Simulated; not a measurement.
# Single-point calculation, with input and output: Mg$_{16}$BO$_{32}$ (charge +1) (part 3 of 3)

The same run, continued: Mg$_{16}$BO$_{32}$ (defect cell, 49 atoms in the cell, total charge +1); DFT PBE, scalar-relativistic, plane waves, PAW, spin-polarised; cutoff 420 eV, 2×2×2 k-mesh, Gaussian smearing of 0.05 eV, collinear spins. The structure derives from a Materials Project entry.

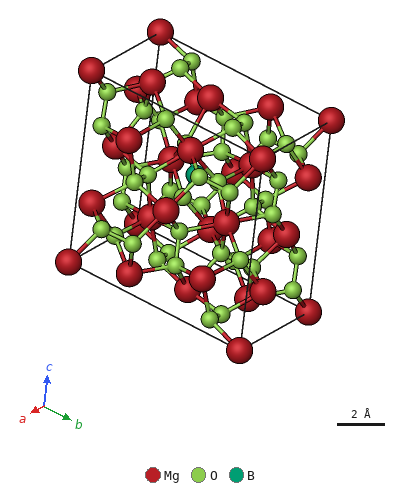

The input geometry (ball-and-stick view of the cell of the calculation, seen slightly off an axis). An atom can appear more than once, as a periodic image.

### Output, continued
```
  k-point 2 ↑: bands = ["-65.7659", "-65.6065", "-65.5798", "-65.5060", "-65.4966", "-65.4809", "-65.3785", "-65.3678", "-65.3508", "-65.3348", "-65.3329", "-65.3164", "-65.3072", "-65.2356", "-65.1254", "-65.1049", "-32.5557", "-32.5236", "-32.5023", "-32.3987", "-32.3858", "-32.3680", "-32.3449", "-32.3387", "-32.3168", "-32.3018", "-32.2855", "-32.2709", "-32.2607", "-32.2593", "-32.2517", "-32.2384", "-32.2357", "-32.2305", "-32.1541", "-32.1450", "-32.1368", "-32.1339", "-32.1294", "-32.1276",
      "-32.1261", "-32.1132", "-32.1129", "-32.1071", "-32.1051", "-32.0996", "-32.0966", "-32.0939", "-32.0909", "-32.0875", "-32.0816", "-32.0787", "-32.0782", "-32.0713", "-32.0533", "-32.0105", "-32.0029", "-31.9832", "-31.9069", "-31.8922", "-31.8856", "-31.8779", "-31.8740", "-31.8469", "-13.8290", "-13.7602", "-13.5741", "-13.4993", "-13.4578", "-13.4207", "-13.3912", "-13.3212", "-13.3017", "-13.2846", "-13.2632", "-13.2060", "-13.1807", "-13.1608", "-12.1328", "-10.7755",
      "-10.4763", "-8.4027", "-7.6429", "-7.6135", "-7.5795", "-7.5704", "-7.5534", "-7.5369", "-7.5245", "-7.5044", "-7.4894", "-7.4732", "-7.4599", "-7.4257", "-7.3109", "-7.2762", "0.6662", "0.7251", "0.7926", "0.8482", "0.8750", "0.9629", "1.0716", "1.1133", "1.1760", "1.2220", "1.2943", "1.3684", "1.4494", "1.5264", "1.5466", "1.5916", "1.8751", "2.0080", "2.0751", "2.1244", "2.2377", "2.3797", "2.4576", "2.5295",
      "2.5579", "2.6604", "2.7078", "2.8109", "2.8635", "2.8833", "2.9020", "3.0499", "3.0953", "3.1261", "3.2369", "3.3072", "3.3394", "3.4279", "3.4816", "3.5608", "3.6117", "3.6532", "3.6954", "3.7101", "3.8341", "3.8939", "4.7975", "4.9315", "5.0674", "5.1691", "5.5534", "5.5894", "5.8666", "5.9434", "6.0044", "6.1054", "6.1327", "6.2089", "6.2925", "6.3553", "6.3760", "6.4130", "6.5180", "6.5404",
      "6.5545", "6.5902", "6.6213", "6.6269", "6.6532", "6.7048", "6.7307", "6.7398", "6.7596", "6.8200", "6.8278", "6.8803", "6.9061", "6.9400", "6.9803", "7.0003", "7.0425", "7.8988", "11.2884", "11.3263", "11.4188", "11.4505", "11.4705", "11.5772", "11.5951", "11.6294", "11.6537", "11.6922", "11.7489", "11.7536", "11.7712", "11.8325", "14.2678", "14.8120", "15.1395", "16.2057", "16.2506", "16.3161", "16.3311", "17.2869",
      "17.3197", "17.3946", "17.4877", "17.5913", "17.6843", "17.7419", "17.8797", "18.1424", "18.2262", "18.4342", "18.4584", "18.5766", "18.6590", "18.8318", "18.9380", "18.9778", "19.1008", "19.2050", "19.2673", "19.4017", "19.4785", "19.5522", "19.6310", "19.7412", "19.8818", "19.9857", "20.2161"]
  k-point 7 ↓: bands = ["-65.7658", "-65.6060", "-65.5796", "-65.5060", "-65.4964", "-65.4814", "-65.3786", "-65.3679", "-65.3510", "-65.3348", "-65.3330", "-65.3164", "-65.3075", "-65.2344", "-65.1247", "-65.1039", "-32.5554", "-32.5235", "-32.5022", "-32.3981", "-32.3855", "-32.3675", "-32.3446", "-32.3383", "-32.3166", "-32.3016", "-32.2856", "-32.2709", "-32.2611", "-32.2593", "-32.2517", "-32.2387", "-32.2363", "-32.2304", "-32.1542", "-32.1452", "-32.1369", "-32.1340", "-32.1295", "-32.1277",
      "-32.1265", "-32.1134", "-32.1128", "-32.1076", "-32.1050", "-32.0995", "-32.0969", "-32.0939", "-32.0909", "-32.0876", "-32.0818", "-32.0789", "-32.0784", "-32.0714", "-32.0538", "-32.0092", "-32.0026", "-31.9809", "-31.9063", "-31.8917", "-31.8846", "-31.8774", "-31.8730", "-31.8453", "-13.7219", "-13.7078", "-13.6496", "-13.6136", "-13.5631", "-13.4975", "-13.3633", "-13.3392", "-13.3164", "-13.2898", "-13.2483", "-13.1778", "-13.1530", "-13.1365", "-12.1776", "-10.7994",
      "-10.6396", "-9.4620", "-7.6725", "-7.6217", "-7.6202", "-7.6019", "-7.5756", "-7.5657", "-7.5386", "-7.5277", "-7.4667", "-7.4269", "-7.4166", "-7.3828", "-7.3697", "-7.3545", "0.6413", "0.7375", "0.7830", "0.8397", "0.8721", "1.0022", "1.1133", "1.1728", "1.2663", "1.3186", "1.3856", "1.4027", "1.5271", "1.5351", "1.5921", "1.6417", "1.6828", "1.7723", "1.7898", "1.9455", "1.9500", "2.1999", "2.3534", "2.4675",
      "2.5347", "2.5569", "2.6855", "2.7263", "2.8256", "2.8926", "2.9523", "3.0055", "3.0864", "3.1497", "3.2376", "3.2804", "3.4040", "3.4850", "3.5265", "3.5733", "3.6344", "3.6477", "3.7422", "3.7857", "3.7998", "3.8538", "4.5392", "4.8981", "4.9390", "5.0433", "5.3715", "5.4177", "5.8383", "5.9891", "6.1789", "6.1982", "6.2117", "6.2323", "6.2803", "6.2967", "6.3413", "6.3518", "6.3654", "6.3942",
      "6.4048", "6.4174", "6.4588", "6.4802", "6.5111", "6.5375", "6.5507", "6.5797", "6.6085", "6.6354", "6.6551", "6.8162", "6.9329", "6.9977", "7.0286", "7.0631", "7.0842", "7.1061", "11.2009", "11.2600", "11.2928", "11.3258", "11.4004", "11.5377", "11.6339", "11.7062", "11.7125", "11.7317", "11.7646", "11.7697", "11.7934", "11.8471", "14.1923", "15.5885", "15.8672", "16.0221", "16.1319", "16.1654", "16.2304", "16.5710",
      "16.7112", "16.9346", "17.0622", "17.6952", "17.7807", "17.8927", "18.0087", "18.1256", "18.2919", "18.3919", "18.4775", "18.5976", "18.6626", "18.8048", "18.9642", "19.0134", "19.0832", "19.1160", "19.2012", "19.4417", "19.5046", "19.6274", "19.7307", "19.7747", "19.8348", "19.9241", "19.9626"]
--- Löwdin populations: 49 sites ---
  site symbol       q [e]    m [muB]
     0     Mg      8.3934    -0.0001
     1     Mg      8.4059     0.0001
     2     Mg      8.4046     0.0000
     3     Mg      8.3865     0.0013
     4     Mg      8.4071     0.0027
     5     Mg      8.4054     0.0000
     6     Mg      8.3794     0.0010
     7     Mg      8.4006    -0.0001
     8     Mg      8.4058     0.0001
     9     Mg      8.3996     0.0001
    10     Mg      8.4073     0.0028
    11     Mg      8.3781     0.0008
    12     Mg      8.4018     0.0001
    13     Mg      8.4036     0.0006
    14     Mg      8.4060     0.0028
    15     Mg      8.4049     0.0001
    16      O      6.7019    -0.0046
    17      O      6.6862    -0.0061
    18      O      6.9277    -0.7157
    19      O      6.7143    -0.0018
    20      O      6.6989    -0.0009
    21      O      6.6916    -0.0028
    22      O      6.6716     0.0041
    23      O      6.7028    -0.0048
    24      O      6.6949    -0.0012
    25      O      6.7109    -0.0031
    26      O      6.6912    -0.0113
    27      O      6.6417    -0.0082
    28      O      6.7088    -0.0006
    29      O      6.7120    -0.0005
    30      O      6.7218    -0.0002
    31      O      6.8302    -0.0224
    32      O      6.8576    -0.0022
    33      O      6.7140     0.0005
    34      O      6.7187    -0.0011
    35      O      6.6993    -0.0304
    36      O      6.7010    -0.0024
    37      O      6.6966    -0.0025
    38      O      6.6710    -0.0521
    39      O      6.7031     0.0015
    40      O      6.6964    -0.0026
    41      O      6.6930    -0.0012
    42      O      6.7114     0.0025
    43      O      6.6759    -0.0287
    44      O      6.6980    -0.0048
    45      O      6.7090    -0.0045
    46      O      6.7908    -0.1302
    47      O      6.6920    -0.0021
    48      B      2.6704    -0.0021
  spilling = 0.005665 (of n_electrons = 354.000000)
--- Bader charges: 49 sites ---
  site symbol  charge [e]  shift [e]    m [muB]
     0     Mg      1.7351     0.0050     0.0000
     1     Mg      1.7309     0.0056     0.0000
     2     Mg      1.7325     0.0055    -0.0001
     3     Mg      1.7337     0.0049     0.0007
     4     Mg      1.7314     0.0058     0.0003
     5     Mg      1.7318     0.0056    -0.0004
     6     Mg      1.7306     0.0059     0.0003
     7     Mg      1.7357     0.0053    -0.0005
     8     Mg      1.7311     0.0057     0.0000
     9     Mg      1.7363     0.0050    -0.0003
    10     Mg      1.7308     0.0057     0.0006
    11     Mg      1.7291     0.0057     0.0004
    12     Mg      1.7373     0.0048    -0.0007
    13     Mg      1.7422     0.0044     0.0003
    14     Mg      1.7345     0.0052     0.0011
    15     Mg      1.7325     0.0056    -0.0002
    16      O     -0.8367     0.0032    -0.0045
    17      O     -0.8140     0.0018    -0.0060
    18      O     -1.0616     0.0039    -0.6896
    19      O     -0.8527     0.0034    -0.0018
    20      O     -0.8247     0.0026    -0.0009
    21      O     -0.8213     0.0027    -0.0025
    22      O     -0.8175     0.0017     0.0048
    23      O     -0.8351     0.0028    -0.0044
    24      O     -0.8228     0.0025    -0.0012
    25      O     -0.8501     0.0027    -0.0026
    26      O     -0.8163     0.0027    -0.0107
    27      O     -0.7837     0.0015    -0.0077
    28      O     -0.8372     0.0027    -0.0006
    29      O     -0.8412     0.0025    -0.0005
    30      O     -0.8587     0.0033     0.0003
    31      O     -1.6160     0.0026    -0.0209
    32      O     -1.6290     0.0027    -0.0020
    33      O     -0.8445     0.0025     0.0005
    34      O     -0.8571     0.0033    -0.0006
    35      O     -0.8326     0.0031    -0.0331
    36      O     -0.8370     0.0029    -0.0017
    37      O     -0.8289     0.0022    -0.0026
    38      O     -0.8000     0.0029    -0.0538
    39      O     -0.8399     0.0029     0.0013
    40      O     -0.8301     0.0026    -0.0022
    41      O     -0.8257     0.0028    -0.0012
    42      O     -0.8476     0.0028     0.0024
    43      O     -0.8079     0.0021    -0.0297
    44      O     -0.8216     0.0025    -0.0047
    45      O     -0.8454     0.0029    -0.0045
    46      O     -1.4947     0.0019    -0.1376
    47      O     -0.8128     0.0022    -0.0020
    48      B      2.3090     0.0007    -0.0032
  estimated error of the sums over rays = 5.3e-4 e
```

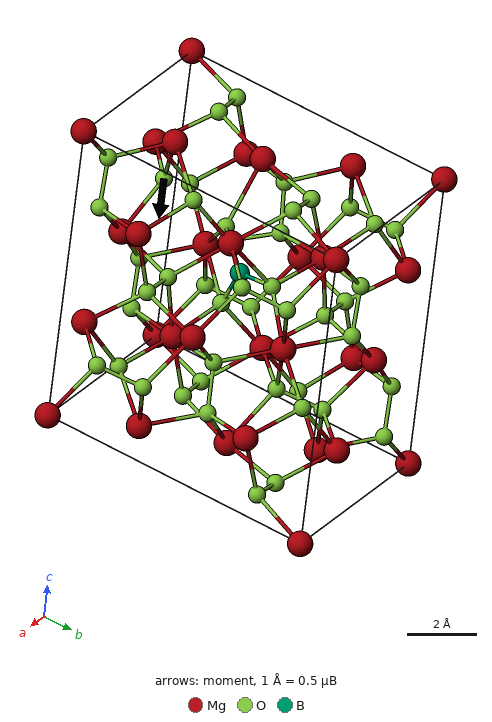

Magnetic moments of the sites as black arrows (ball-and-stick view of the cell of the calculation, seen slightly off an axis); small moments hardly show. The run is collinear, so the axis drawn is arbitrary. Site moments: O19 (−0.60 μB); O47 (−0.10 μB). They are counted near the atoms and needn't add up to the moment of the cell. Atoms are counted from 1 in the order of the input.

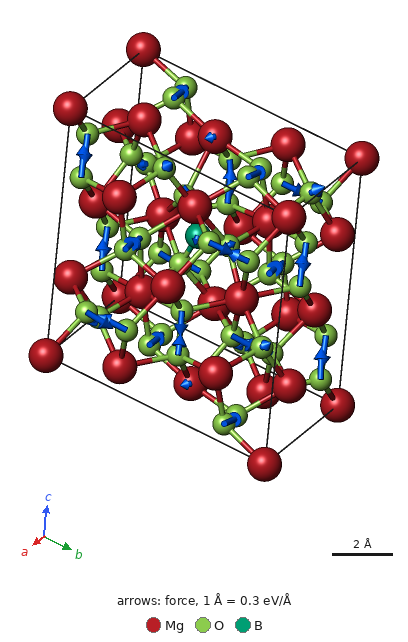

Forces on the atoms as blue arrows (ball-and-stick view of the cell of the calculation, seen slightly off an axis); the smallest are left out. The largest act on O42 (0.40 eV/Å); O22 (0.39 eV/Å); O28, O40 (0.38 eV/Å); O24 (0.38 eV/Å), among others. Atoms are counted from 1 in the order of the input and aren't labelled in the picture. The geometry is not a stationary point of this energy.

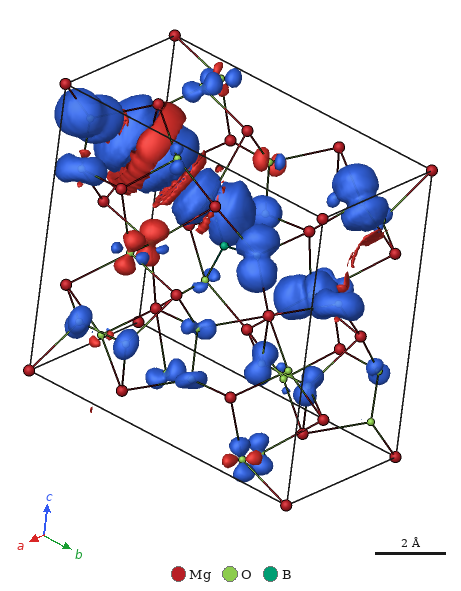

Isosurfaces of the spin density (up minus down) at +0.003 (red) and −0.003 e/Å³ (blue), seen slightly off an axis. Sticks mark near contacts. The outline is the calculation cell. The largest spin moments sit on O: −0.6 μB in one cell of 49 atoms: a single local moment. The cell of the calculation (49 atoms) carries 1.0 μB net. The fields are those of the smooth PAW valence density.

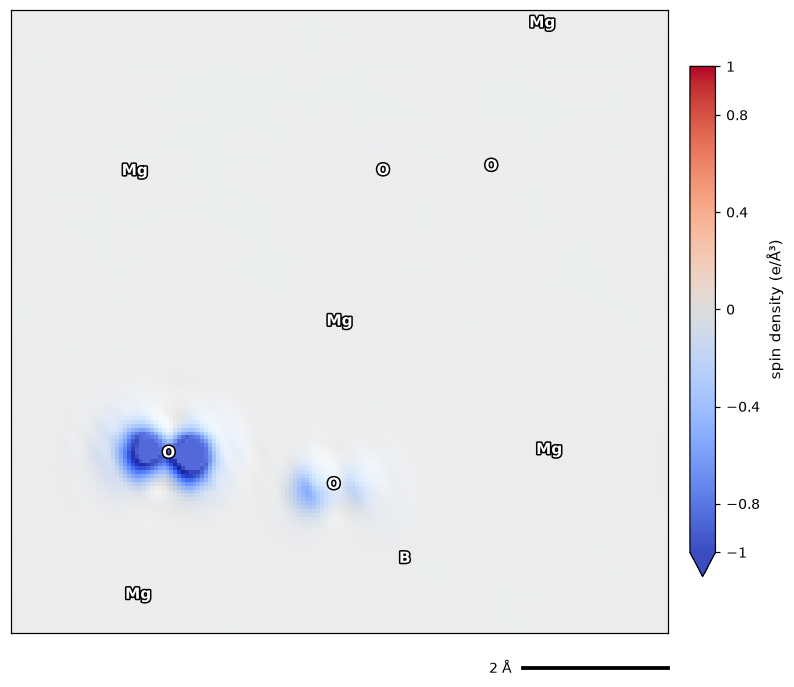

Spin density on the (100) plane of the calculation cell. The section cuts through Mg, O and B sites. The largest spin moments sit on O: −0.6 μB in one cell of 49 atoms: a single local moment. The cell of the calculation (49 atoms) carries 1.0 μB net.

### Summary

```tsv
quantity	value
outcome	converged
electrons treated	354
free energy	−49106.4616 eV
Fermi energy	7.092 eV
gap on the k-point mesh	none (metallic)
net moment of the cell	−1.02 μB
integrated absolute moment	1.14 μB
largest force (length of the vector)	0.404 eV/Å
hardware	4 threads of Arm Neoverse N1, 98 GiB of memory available, shared host
wall time	5.1 min (CPU time 20 min)
peak memory	2.7 GiB
```

The cell is charged and computed with a neutralising background, so its energy and pressure depend on the cell and aren't those of a real crystal.
